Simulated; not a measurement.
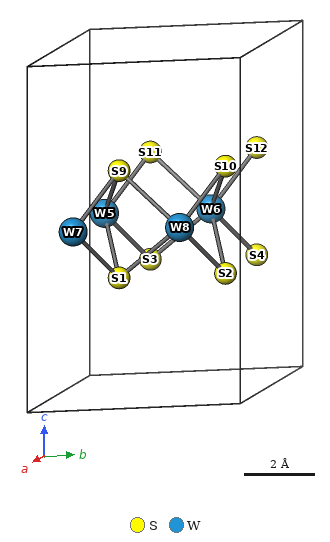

Fig. 1: The structure as given in the input (ball-and-stick view of the cell of the calculation, with the vacuum cut short, seen slightly off an axis; atoms are numbered from 1 in the order of the input). An atom can appear more than once, as a periodic image. Near neighbours in the periodic cell (some may lie outside the picture): S has 3 W at 2.41 Å; W has 6 S at 2.41 Å.

# Run report: WS2, geometry relaxation (part 1 of 2)

- system: WS2 (slab, 12 atoms in the cell)
- method: DFT PBE+D3(BJ), scalar-relativistic, plane waves, PAW, no spin polarisation

The structure derives from an entry of the Crystallography Open Database. The input holds or restrains some coordinates. It belongs to a series of runs on one base structure; here: clean slab, lower planes held. Figures and captions count atoms from 1; the log counts them from 0 in places.

**The input**
```yaml
crystal:
  lattice:
    - [6.3144062686, 0.0, 0.0]
    - [-3.1572031343, 5.4684362384, 0.0]
    - [0.0, 0.0, 19.1452666289]
  atoms:
    - { symbol: S, position: [0.6666666667, 0.3333333333, 0.4178578525] }
    - { symbol: S, position: [0.6666666667, 0.8333333333, 0.4178578525] }
    - { symbol: S, position: [0.1666666667, 0.3333333333, 0.4178578525] }
    - { symbol: S, position: [0.1666666667, 0.8333333333, 0.4178578525] }
    - { symbol: W, position: [0.3333333333, 0.1666666667, 0.5000316756] }
    - { symbol: W, position: [0.3333333333, 0.6666666667, 0.5000316756] }
    - { symbol: W, position: [0.8333333333, 0.1666666667, 0.5000316756] }
    - { symbol: W, position: [0.8333333333, 0.6666666667, 0.5000316756] }
    - { symbol: S, position: [0.6666666667, 0.3333333333, 0.5821421475] }
    - { symbol: S, position: [0.6666666667, 0.8333333333, 0.5821421475] }
    - { symbol: S, position: [0.1666666667, 0.3333333333, 0.5821421475] }
    - { symbol: S, position: [0.1666666667, 0.8333333333, 0.5821421475] }
basis:
  ecutwfc: 420
kpoints:
  mp_grid: { grid: [3, 3, 1] }
hamiltonian:
  xc: pbe
  dispersion: d3bj
scf:
  occupations: { method: gaussian, width: 0.05 }
output:
  forces: true
  eigenvalues: true
  write_density: true
  write_potential: true
  elf: true
  volumetric_format: npy
relax:
  adjacent_minimum: "off"
  f_tol: 0.03
  max_steps: 70
  constraints: [{ sites: [0, 1, 2, 3] }]
efield:
  axis: 3
  dipole_correction: true
  ramp_width: 0.04
```

Machine: 4 threads of Intel Xeon (Sapphire Rapids), 64 GiB of memory available, shared host.

Command:
```bash
dft run input.yaml --threads 4 --pin off --max-ram 10240MiB --backend cpu --events-out ev --progress --plain --runs-dir out
```

**Output**
```
Engine: dft, x86_64-unknown-linux-gnu
Pseudopotentials: kind: paw
Pseudopotential: S, paw, valence charge 6, recommended cutoff 420 eV (normal), S.paw
Pseudopotential: W, paw, valence charge 14, recommended cutoff 420 eV (normal), W.paw
Functional definition: PBE
  parameter kappa = 0.804
  parameter beta = 0.06672455060314922
  exchange = pbe_x(kappa = kappa, mu = beta*pi^2/3)
  correlation = pbe_c(beta = beta)
Crystal: 12 atoms, lattice volume = 661.085 Å³
Basis set: ecut = 420 eV, 12963 PW (Γ), exchange–correlation on 90×90×256 points (8 copies of the dense FFT grid, shifted against one another)
Bands: 64, of which v1, the nominal top of the filled ones, is band 52 counted from 1 (51 counted from 0)
Symmetry: 24 space group operations
Space group: P3m1 (ITA 156), of the structure as read, at distance tolerance 8.7e-5 Å
k-points: 3 of 9 (time reversal used)
Non-local potential: S, projectors of the file, l = 0: 2, l = 1: 2, l = 2: 2
Non-local potential: W, projectors of the file, l = 0: 3, l = 1: 2, l = 2: 2, l = 3: 1
PAW form: soft (Blöchl's): semilocal exchange-correlation on the pseudo side does not see the compensation charge
PAW one-centre angular grid: S, 110 points (default); XC on 64 Gauss nodes
PAW one-centre angular grid: W, 590 points (default); XC on 64 Gauss nodes
Initial density: superposition of atomic densities (neutral atoms: chi_scale 0, normalization atom), corrected by the library's trained network
Initial wavefunctions: pseudopotential atomic-orbital guess
Functional: x = pbe(κ = 0.804, μ = 0.2195149727645171), c = pbe(β = 0.06672455060314922)
SCF iter   1: F=—  HF=-48769.410279 eV  |F-HF|=—  |Δ(HF+E_count)|=         —  Δρ=3.38e-3  dr2=1.01e-1  ethr=1.77e-3  p=0.000 e·Å  D=7.17e-5 V/Å  ΔV_dip=-0.00 eV  dr2_dipole=1.08e-6  V_vac-E_F(+/−)=5.05/5.05 eV  ⟨swp⟩=8.7  Hψ=921  notcnv=0
efield: sawtooth ramp at fractional position 0.9800 (placed from the atoms, in the widest stretch of the axis that holds none; the zero of the levels goes with the place), width 0.0400; the density the first Hamiltonian is built on has a dipole p = 0.000 e·Å; the dipole correction subtracts the counter field D = 7.17e-5 V/Å, which shifts the + side's vacuum level by -0.00 eV against the − side's; the planar-averaged density in the ramp window peaks in size at 4.2e-5 e/Å³
preconditioner: auto → Resta (q_TF=auto, 2.005 Å⁻¹)  ε∞=3.1  [insulator: Δε(μ)=1.921 eV  Ē_g=8.360 eV  σ=0.050 eV  W_gap=1.00  n_scr=84 (ndim 8)  ℏωp=12.3 eV  f_vac=0.649  D(μ)=0.00/eV (n_scr^D=0)  ε∞_Penn≈3.1  vacuum switching on, ρ_ref=5.1e-3 e/Å³]
SCF iter   2: F=—  HF=-48769.420060 eV  |F-HF|=—  |Δ(HF+E_count)|=   9.78e-3  Δρ=1.96e-3  dr2=2.97e-2  ethr=9.71e-5  p=-0.000 e·Å  D=-6.88e-5 V/Å  ΔV_dip=0.00 eV  dr2_dipole=1.31e-6  V_vac-E_F(+/−)=4.82/4.82 eV  ⟨swp⟩=3.7  Hψ=389  notcnv=0  defer=15
SCF iter   3: F=—  HF=-48769.422429 eV  |F-HF|=—  |Δ(HF+E_count)|=   2.37e-3  Δρ=1.12e-3  dr2=4.08e-3  ethr=2.86e-5  p=0.000 e·Å  D=2.18e-5 V/Å  ΔV_dip=-0.00 eV  dr2_dipole=2.75e-7  V_vac-E_F(+/−)=4.84/4.84 eV  ⟨swp⟩=2.0  Hψ=258  notcnv=0  defer=15
SCF iter   4: F=—  HF=-48769.428138 eV  |F-HF|=—  |Δ(HF+E_count)|=   5.71e-3  Δρ=1.91e-4  dr2=1.89e-4  ethr=3.92e-6  p=-0.000 e·Å  D=-1.34e-4 V/Å  ΔV_dip=0.00 eV  dr2_dipole=3.14e-6  V_vac-E_F(+/−)=4.76/4.75 eV  ⟨swp⟩=2.0  Hψ=287  notcnv=0  defer=15
SCF iter   5: F=—  HF=-48769.428313 eV  |F-HF|=—  |Δ(HF+E_count)|=   1.74e-4  Δρ=6.83e-5  dr2=2.47e-4  ethr=1.82e-7  p=0.002 e·Å  D=4.48e-4 V/Å  ΔV_dip=-0.01 eV  dr2_dipole=6.39e-5  V_vac-E_F(+/−)=4.73/4.74 eV  ⟨swp⟩=3.0  Hψ=325  notcnv=0  defer=15
SCF iter   6: F=-48769.428278 eV  HF=-48769.428284 eV  |F-HF|=6.20e-6  |Δ(HF+E_count)|=   2.83e-5  Δρ=1.82e-5  dr2=6.32e-6  ethr=2.16e-8  p=-0.000 e·Å  D=-9.38e-5 V/Å  ΔV_dip=0.00 eV  dr2_dipole=1.04e-6  V_vac-E_F(+/−)=4.73/4.73 eV  ⟨swp⟩=21.7  Hψ=2246  notcnv=0
SCF 1 converged in 6 iterations: F = -48769.428278 eV  dr2 = 6.32e-6
  greatest PAW one-centre occupation: 1.000 electrons in one spin orbital (limit 2), on the W atom at site 7 (counted from 0), in its partial waves of l = 0
relax step   1: F+E_penalty+E_count = -48769.42827807 eV  Δ(F+E_penalty+E_count) = +0.000e0 eV  max|allowed force component| = 9.842e-2 eV/Å  Δτ_max = 0.0000 Å  (6 SCF iters, dr2 threshold 2.25e-5 eV, accepted)
Initial density: handed on by an earlier stage of this run
Initial wavefunctions: those handed on with the density
iter 1 solved again at ethr=1.73e-6 eV; its pass at ethr=3.10e-3 eV (dr2=1.80e-3 eV) is discarded
SCF iter   1: F=—  HF=-48769.429911 eV  |F-HF|=—  |Δ(HF+E_count)|=         —  Δρ=5.27e-4  dr2=1.83e-3  ethr=1.73e-6  p=-0.000 e·Å  D=-9.38e-5 V/Å  ΔV_dip=0.00 eV  dr2_dipole=3.77e-5  V_vac-E_F(+/−)=4.71/4.71 eV  ⟨swp⟩=3.7  Hψ=638  notcnv=0  defer=15
efield: sawtooth ramp at fractional position 0.9800 (handed on by an earlier solve), width 0.0400; the density the first Hamiltonian is built on has a dipole p = -0.000 e·Å; the dipole correction subtracts the counter field D = -9.38e-5 V/Å, which shifts the + side's vacuum level by +0.00 eV against the − side's; the planar-averaged density in the ramp window peaks in size at 2.1e-6 e/Å³
preconditioner: auto → Resta (q_TF=auto, 2.005 Å⁻¹)  ε∞=3.1  [insulator: Δε(μ)=1.938 eV  Ē_g=8.372 eV  σ=0.050 eV  W_gap=1.00  n_scr=84 (ndim 8)  ℏωp=12.3 eV  f_vac=0.648  D(μ)=0.00/eV (n_scr^D=0)  ε∞_Penn≈3.1  vacuum switching on, ρ_ref=5.1e-3 e/Å³]
SCF iter   2: F=—  HF=-48769.429693 eV  |F-HF|=—  |Δ(HF+E_count)|=   2.17e-4  Δρ=2.52e-4  dr2=6.26e-4  ethr=1.73e-6  p=-0.003 e·Å  D=-7.91e-4 V/Å  ΔV_dip=0.02 eV  dr2_dipole=5.96e-5  V_vac-E_F(+/−)=4.73/4.71 eV  ⟨swp⟩=2.0  Hψ=253  notcnv=0  defer=15
SCF iter   3: F=—  HF=-48769.429595 eV  |F-HF|=—  |Δ(HF+E_count)|=   9.79e-5  Δρ=1.68e-4  dr2=2.07e-4  ethr=6.02e-7  p=0.000 e·Å  D=2.66e-5 V/Å  ΔV_dip=-0.00 eV  dr2_dipole=1.81e-5  V_vac-E_F(+/−)=4.71/4.71 eV  ⟨swp⟩=2.0  Hψ=253  notcnv=0  defer=15
SCF iter   4: F=—  HF=-48769.429594 eV  |F-HF|=—  |Δ(HF+E_count)|=   9.48e-7  Δρ=6.28e-5  dr2=6.97e-5  ethr=1.99e-7  p=-0.001 e·Å  D=-3.02e-4 V/Å  ΔV_dip=0.01 eV  dr2_dipole=9.63e-6  V_vac-E_F(+/−)=4.71/4.71 eV  ⟨swp⟩=2.0  Hψ=252  notcnv=0  defer=15
SCF iter   5: F=—  HF=-48769.429453 eV  |F-HF|=—  |Δ(HF+E_count)|=   1.42e-4  Δρ=1.80e-5  dr2=1.97e-6  ethr=6.70e-8  p=-0.000 e·Å  D=-9.44e-5 V/Å  ΔV_dip=0.00 eV  dr2_dipole=8.33e-8  V_vac-E_F(+/−)=4.71/4.71 eV  ⟨swp⟩=2.0  Hψ=250  notcnv=0  defer=15
SCF iter   6: F=—  HF=-48769.429452 eV  |F-HF|=—  |Δ(HF+E_count)|=   5.19e-8  Δρ=3.20e-6  dr2=1.94e-7  ethr=1.89e-9  p=-0.000 e·Å  D=-2.86e-5 V/Å  ΔV_dip=0.00 eV  dr2_dipole=5.28e-8  V_vac-E_F(+/−)=4.71/4.71 eV  ⟨swp⟩=2.3  Hψ=333  notcnv=0  defer=15
SCF iter   7: F=-48769.429452 eV  HF=-48769.429452 eV  |F-HF|=4.58e-10  |Δ(HF+E_count)|=   2.78e-9  Δρ=9.37e-7  dr2=6.82e-9  ethr=9.62e-11  p=0.000 e·Å  D=4.20e-6 V/Å  ΔV_dip=-0.00 eV  dr2_dipole=4.24e-10  V_vac-E_F(+/−)=4.71/4.71 eV  ⟨swp⟩=19.7  Hψ=1781  notcnv=0
SCF 2 converged in 7 iterations: F = -48769.429452 eV  dr2 = 6.82e-9
relax step   2: F+E_penalty+E_count = -48769.42945248 eV  Δ(F+E_penalty+E_count) = -1.174e-3 eV  max|allowed force component| = 4.806e-2 eV/Å  Δτ_max = 0.0133 Å  (7 SCF iters, accepted)
SCF iter   1: F=—  HF=-48769.430055 eV  |F-HF|=—  |Δ(HF+E_count)|=         —  Δρ=1.80e-4  dr2=2.18e-4  ethr=2.04e-6  p=0.000 e·Å  D=4.19e-6 V/Å  ΔV_dip=-0.00 eV  dr2_dipole=6.66e-6  V_vac-E_F(+/−)=4.72/4.72 eV  ⟨swp⟩=2.0  Hψ=361  notcnv=0  defer=9
efield: sawtooth ramp at fractional position 0.9800 (handed on by an earlier solve), width 0.0400; the density the first Hamiltonian is built on has a dipole p = 0.000 e·Å; the dipole correction subtracts the counter field D = 4.19e-6 V/Å, which shifts the + side's vacuum level by -0.00 eV against the − side's; the planar-averaged density in the ramp window peaks in size at 2.1e-6 e/Å³
preconditioner: auto → Resta (q_TF=auto, 2.005 Å⁻¹)  ε∞=3.1  [insulator: Δε(μ)=1.928 eV  Ē_g=8.376 eV  σ=0.050 eV  W_gap=1.00  n_scr=84 (ndim 8)  ℏωp=12.3 eV  f_vac=0.648  D(μ)=0.00/eV (n_scr^D=0)  ε∞_Penn≈3.1  vacuum switching on, ρ_ref=5.1e-3 e/Å³]
SCF iter   2: F=—  HF=-48769.430005 eV  |F-HF|=—  |Δ(HF+E_count)|=   5.08e-5  Δρ=8.45e-5  dr2=7.10e-5  ethr=2.10e-7  p=0.001 e·Å  D=3.05e-4 V/Å  ΔV_dip=-0.01 eV  dr2_dipole=8.22e-6  V_vac-E_F(+/−)=4.71/4.71 eV  ⟨swp⟩=2.3  Hψ=320  notcnv=0  defer=9
SCF iter   3: F=—  HF=-48769.429859 eV  |F-HF|=—  |Δ(HF+E_count)|=   1.46e-4  Δρ=5.62e-5  dr2=2.14e-5  ethr=6.83e-8  p=0.000 e·Å  D=1.50e-6 V/Å  ΔV_dip=-0.00 eV  dr2_dipole=1.93e-6  V_vac-E_F(+/−)=4.71/4.71 eV  ⟨swp⟩=2.0  Hψ=253  notcnv=0  defer=9
SCF iter   4: F=—  HF=-48769.429858 eV  |F-HF|=—  |Δ(HF+E_count)|=   1.08e-6  Δρ=2.45e-5  dr2=8.77e-6  ethr=2.06e-8  p=0.000 e·Å  D=1.01e-4 V/Å  ΔV_dip=-0.00 eV  dr2_dipole=8.43e-7  V_vac-E_F(+/−)=4.71/4.72 eV  ⟨swp⟩=2.0  Hψ=252  notcnv=0  defer=9
SCF iter   5: F=—  HF=-48769.429857 eV  |F-HF|=—  |Δ(HF+E_count)|=   1.11e-6  Δρ=6.87e-6  dr2=2.98e-7  ethr=8.43e-9  p=0.000 e·Å  D=3.61e-5 V/Å  ΔV_dip=-0.00 eV  dr2_dipole=1.69e-8  V_vac-E_F(+/−)=4.71/4.72 eV  ⟨swp⟩=2.0  Hψ=250  notcnv=0  defer=9
SCF iter   6: F=-48769.429857 eV  HF=-48769.429857 eV  |F-HF|=1.08e-8  |Δ(HF+E_count)|=   4.48e-8  Δρ=1.26e-6  dr2=1.83e-8  ethr=9.62e-11  p=0.000 e·Å  D=1.37e-5 V/Å  ΔV_dip=-0.00 eV  dr2_dipole=2.40e-9  V_vac-E_F(+/−)=4.71/4.72 eV  ⟨swp⟩=17.7  Hψ=1799  notcnv=0
SCF 3 converged in 6 iterations: F = -48769.429857 eV  dr2 = 1.83e-8
relax step   3: F+E_penalty+E_count = -48769.42985673 eV  Δ(F+E_penalty+E_count) = -4.042e-4 eV  max|allowed force component| = 2.621e-4 eV/Å  Δτ_max = 0.0045 Å  (6 SCF iters, accepted)
```

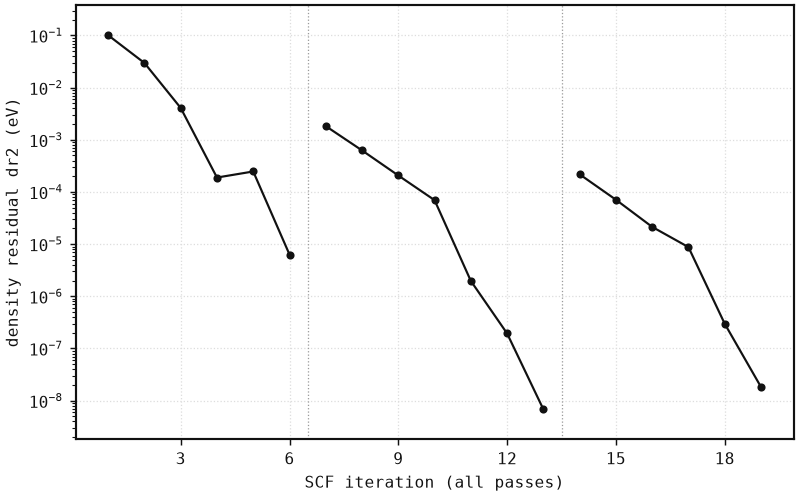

Fig. 2: Convergence of the self-consistent field: density residual dr2 against the SCF iteration. The dotted lines part the SCF passes of the relaxation: geometry steps, rejected trials and re-solves on a re-selected basis. The passes take 6, 7 and 6 iterations.

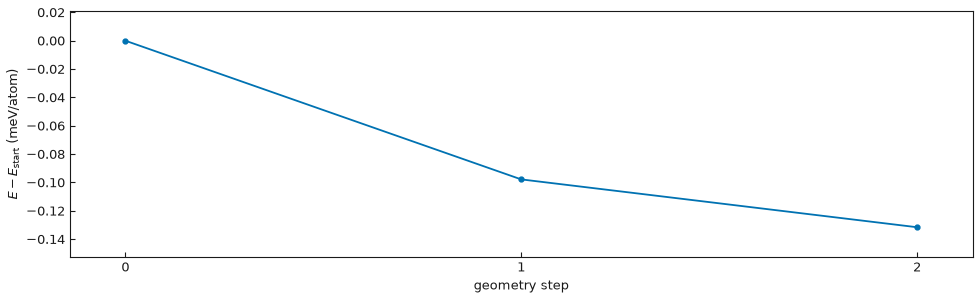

Fig. 3: Progress of the restrained relaxation, step by step (the first geometry is step 0 here and step 1 in the log). The largest moves, 0.009 Å, are those of S9, S10, S11 and S12. By element the largest moves are S 0.009 Å, W 0.004 Å. The cell stays as it was. Over 2 geometry steps the energy falls by 0.1 meV per atom. Largest force component: 0.098 eV/Å at the start, 0.00026 eV/Å at the end. (Atoms are counted from 1 in the order of the input.)
